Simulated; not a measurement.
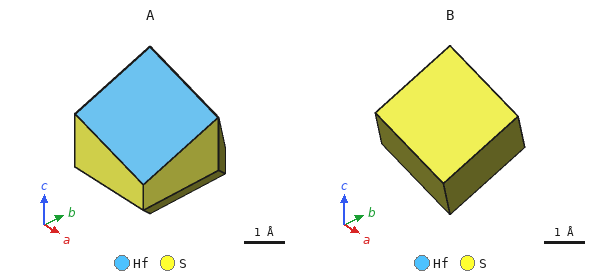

Computed Voronoi cells of the 2 sites of this structure, drawn to one scale and in one orientation; each face has the colour of the neighbour behind it.

HfS2, space group P-3m1 (No. 164), a = 3.606 Å, b = 3.606 Å, c = 5.770 Å, α = 90.00°, β = 90.00°, γ = 120.00°

| site | Wyckoff | x | y | z |
| --- | --- | --- | --- | --- |
| Hf | 1a | 0.0000 | 0.0000 | 0.0000 |
| S | 2d | 0.6667 | 0.3333 | 0.7476 |

Origin: the end point of a relaxation with DFT PBE+D3(BJ), scalar-relativistic, plane waves, PAW.

Which cell belongs to which site?

Answer. A is S (12 faces above 1 % of the solid angle, 24.3 Å³, facing S 50 %, Hf 50 %); B is Hf (6 faces above 1 % of the solid angle, 16.4 Å³, facing only S).

The PBE+D3(BJ) cell relaxation behind this (3 atoms in its input) took 11 s on one thread of Arm Neoverse V1, with a peak memory of 0.38 GiB. The host was shared with other jobs. The program was a development build.
